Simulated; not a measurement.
# What a change does: single-point calculation on Pt

System: Pt (I4/mmm, 2 atoms in the cell).
Method of run 1: DFT LDA, scalar-relativistic, plane waves, PAW, no spin polarisation.

The structure derives from a Materials Project entry. Text and figures count atoms from 1; the logs count them from 0 in places.

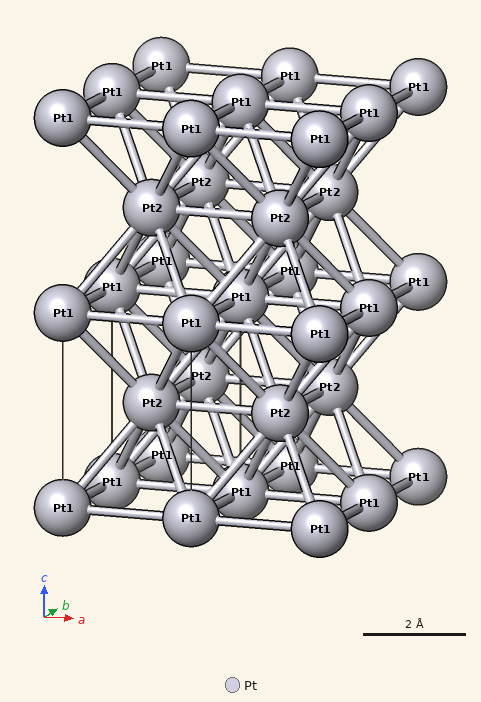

The input geometry (ball-and-stick view of the reduced cell, repeated 2 × 2 × 2, seen slightly off an axis; atoms are numbered from 1 in the order of the input). Near neighbours in the crystal (not all of them lie inside the picture): Pt has 12 Pt at 2.75 to 2.78 Å.

## Input file, run 1
```yaml
crystal:
  lattice:
    - [3.9368363007, 0.0, 1.0e-10]
    - [0.0, 3.9368363007, 0.0]
    - [-1.9684181504, 0.0, 1.9175460233]
  atoms:
    - { symbol: Pt, position: [0.0, 0.0, 0.0] }
    - { symbol: Pt, position: [0.5, 0.5, 0.0] }
basis:
  ecutwfc: 420
kpoints:
  mp_grid: { grid: [9, 9, 18] }
hamiltonian:
  xc: lda
scf:
  occupations: { method: gaussian, width: 0.1 }
output:
  forces: true
  stress: true
  eigenvalues: true
```

Launched with:
```bash
dft run input.yaml --threads 4 --pin off --max-ram 8192MiB --backend cpu --events-out ev --progress --plain --runs-dir out
```

Hardware: 4 threads of Intel Xeon @ 2.50GHz (Skylake/Cascade Lake), 189 GiB of memory available, shared host.

## Output, shortened to warnings, some set-up lines, iterations and results (run 1)
```
Basis set: ecut = 420 eV, 577 PW (Γ)
Symmetry: 16 space group operations
k-points: 250 of 1458
Initial density: superposition of atomic densities (neutral atoms: chi_scale 0, normalization atom), corrected by the library's trained network
[...]
SCF iter   1: F=—  HF=-24489.980010 eV  |F-HF|=—  |Δ(HF+E_count)|=         —  Δρ=6.99e-3  dr2=6.44e-3  ethr=1.77e-3  ⟨swp⟩=5.0  Hψ=21693  notcnv=0
SCF iter   2: F=—  HF=-24489.980003 eV  |F-HF|=—  |Δ(HF+E_count)|=   7.14e-6  Δρ=3.65e-3  dr2=1.56e-3  ethr=1.79e-5  ⟨swp⟩=2.0  Hψ=9189  notcnv=0
SCF iter   3: F=—  HF=-24489.979601 eV  |F-HF|=—  |Δ(HF+E_count)|=   4.02e-4  Δρ=2.69e-4  dr2=5.84e-6  ethr=4.34e-6  ⟨swp⟩=2.0  Hψ=7678  notcnv=0
SCF iter   4: F=—  HF=-24489.979600 eV  |F-HF|=—  |Δ(HF+E_count)|=   1.81e-6  Δρ=3.93e-5  dr2=1.93e-7  ethr=1.62e-8  ⟨swp⟩=2.3  Hψ=9045  notcnv=0
SCF iter   5: F=-24489.979600 eV  HF=-24489.979600 eV  |F-HF|=6.89e-9  |Δ(HF+E_count)|=   1.15e-9  Δρ=8.50e-6  dr2=1.71e-8  ethr=5.35e-10  ⟨swp⟩=1.7  Hψ=7832  notcnv=0
SCF iter   6: F=-24489.979600 eV  HF=-24489.979600 eV  |F-HF|=1.02e-10  |Δ(HF+E_count)|=   3.06e-9  Δρ=2.33e-6  dr2=8.68e-10  ethr=4.75e-11  ⟨swp⟩=2.0  Hψ=17463  notcnv=0
SCF 1 converged in 6 iterations: F = -24489.979600 eV  dr2 = 8.68e-10
SCF converged after 6 iterations
Free energy (F): -24489.979600 eV
Harris-Foulkes:  -24489.979600 eV  (|F-HF|=1.02e-10)
Internal energy: -24489.961797 eV  (E = F + TS)
E sigma→0 (E₀):  -24489.970698 eV
Entropy (-TS):   -0.017802 eV (-8.901 meV/atom)
Fermi energy:    23.496111 eV
--- Per-component energies (eV) ---
  E_band       = -256.884440
  E_kinetic    = 1278.030368
  E_local      = -2897.026673  (includes V_loc(G=0)·N_el)
  E_nonlocal   = 413.688434
  E_hartree    = 1072.299692
  E_xc         = -521.566256
  E_vxc        = -606.507504  (∫ρ·V_xc dr)
  E_paw        = -18355.283016  (= ΣΔE_a)
  E_vpaw       = -589.668190  (= ΣTr[D̂ρ^β])
  E_aug_tail   = 0.000338  (compensation charges beyond the density's cutoff)
  E_ewald      = -5481.032424
  E_core_change = 0.927739  (= ΣΔE_core)
  E_smearing   = -0.017802  (= −TS)
  E_closure    = -0.000000  (closes the sum)
  Σ components = -24489.979600   (vs F -24489.979600, Δ=0.00e0)
--- Forces (eV/Å), atoms counted from 1 ---
  atom   1  Pt     0.00000000     0.00000000     0.00000000
  atom   2  Pt    -0.00000000    -0.00000000     0.00000000
  max |Σ_I F_I| component: 4.83e-30 eV/Å
--- Stress (GPa, compression-positive) ---
       -3.079421      -0.000000      -0.000000
       -0.000000      -3.079421      -0.000000
       -0.000000      -0.000000      -0.003107
  P = ⅓ Tr σ = -2.0540 GPa (-20.540 kbar)
```

The input of run 2 differs as follows (lines with − go, lines with + come):
```diff
-  xc: lda
+  xc: pbe
+  mixing: { algorithm: msr1, beta: 0.05, ndim: 4 }
```

How does run 2 compare with run 1?

The total energies belong to different methods, so their difference says nothing on which is more stable or more accurate. The pressure goes from −2.05 to 14.68 GPa. The functional changes from LDA to PBE. Along LDA, PBEsol, PBE and RPBE the binding weakens and the preferred volume grows, so the same cell is under more pressure with the later ones. The number of SCF iterations is the same.

## Output, shortened to warnings, some set-up lines, iterations and results (run 2)
```
Basis set: ecut = 420 eV, 577 PW (Γ), exchange–correlation on 54×54×40 points (8 copies of the dense FFT grid, shifted against one another)
Symmetry: 16 space group operations
k-points: 250 of 1458
Initial density: superposition of atomic densities (neutral atoms: chi_scale 0, normalization atom), corrected by the library's trained network
[...]
SCF iter   1: F=—  HF=-25045.963465 eV  |F-HF|=—  |Δ(HF+E_count)|=         —  Δρ=3.18e-3  dr2=5.12e-4  ethr=1.77e-3  ⟨swp⟩=4.9  Hψ=21421  notcnv=0
SCF iter   2: F=—  HF=-25045.965164 eV  |F-HF|=—  |Δ(HF+E_count)|=   1.70e-3  Δρ=3.05e-3  dr2=4.82e-4  ethr=1.42e-6  ⟨swp⟩=2.3  Hψ=11671  notcnv=0
SCF iter   3: F=—  HF=-25045.966105 eV  |F-HF|=—  |Δ(HF+E_count)|=   9.41e-4  Δρ=9.66e-4  dr2=5.70e-5  ethr=1.34e-6  ⟨swp⟩=2.0  Hψ=7678  notcnv=0
SCF iter   4: F=—  HF=-25045.966190 eV  |F-HF|=—  |Δ(HF+E_count)|=   8.43e-5  Δρ=6.43e-4  dr2=4.41e-5  ethr=1.58e-7  ⟨swp⟩=2.1  Hψ=7088  notcnv=0
SCF iter   5: F=—  HF=-25045.966191 eV  |F-HF|=—  |Δ(HF+E_count)|=   1.15e-6  Δρ=1.06e-4  dr2=1.36e-6  ethr=1.22e-7  ⟨swp⟩=2.3  Hψ=7331  notcnv=0
SCF iter   6: F=-25045.966191 eV  HF=-25045.966191 eV  |F-HF|=3.66e-9  |Δ(HF+E_count)|=   2.73e-7  Δρ=1.52e-5  dr2=4.76e-8  ethr=2.78e-10  ⟨swp⟩=2.8  Hψ=20057  notcnv=0
SCF 1 converged in 6 iterations: F = -25045.966191 eV  dr2 = 4.76e-8
SCF converged after 6 iterations
Free energy (F): -25045.966191 eV
Harris-Foulkes:  -25045.966191 eV  (|F-HF|=3.66e-9)
Internal energy: -25045.948379 eV  (E = F + TS)
E sigma→0 (E₀):  -25045.957285 eV
Entropy (-TS):   -0.017811 eV (-8.906 meV/atom)
Fermi energy:    23.863076 eV
--- Per-component energies (eV) ---
  E_band       = -242.676216
  E_kinetic    = 1277.988667
  E_local      = -2883.346042  (includes V_loc(G=0)·N_el)
  E_nonlocal   = 399.567691
  E_hartree    = 1073.790107
  E_xc         = -524.798485
  E_vxc        = -607.376240  (∫ρ·V_xc dr)
  E_paw        = -18908.118274  (= ΣΔE_a)
  E_vpaw       = -577.090797  (= ΣTr[D̂ρ^β])
  E_aug_tail   = 0.000381  (compensation charges beyond the density's cutoff)
  E_ewald      = -5481.032424
  E_smearing   = -0.017811  (= −TS)
  E_closure    = 0.000000  (closes the sum)
  Σ components = -25045.966191   (vs F -25045.966191, Δ=0.00e0)
--- Forces (eV/Å), atoms counted from 1 ---
  atom   1  Pt     0.00000000    -0.00000000     0.00000000
  atom   2  Pt    -0.00000000     0.00000000     0.00000000
  max |Σ_I F_I| component: 1.51e-29 eV/Å
--- Stress (GPa, compression-positive) ---
       13.642524      -0.000000      -0.000000
       -0.000000      13.642525      -0.000000
       -0.000000      -0.000000      16.749917
  P = ⅓ Tr σ = 14.6783 GPa (146.783 kbar)
```

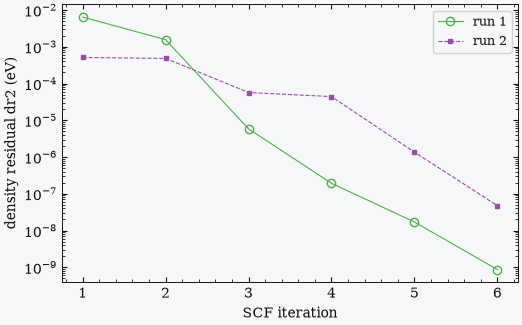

Convergence of the two runs: density residual dr2 against the SCF iteration. Run 1 takes 6 iterations in all, and run 2 takes 6.

## The two runs side by side

| quantity | run 1 | run 2 |
| --- | --- | --- |
| outcome | converged | converged |
| free energy per atom (eV) | −12244.9898 | −12522.9831 |
| energy per atom, smearing taken to zero (eV) | −12244.9853 | −12522.9786 |
| gap on the mesh (eV) | 0.00 | 0.00 |
| pressure (GPa) | −2.05 | 14.68 |
| largest force (eV/Å) | 0.000 | 0.000 |
| SCF iterations | 6 | 6 |
| irreducible k-points | 250 | 250 |
| plane waves at Γ | 577 | 577 |
| wall time (shared host) | 10 s | 11 s |

For both runs: Spin–orbit coupling is left out, which matters for Pt. For run 2: The cell is under a pressure of 14.7 GPa at this level, so it is not at its volume of zero pressure.
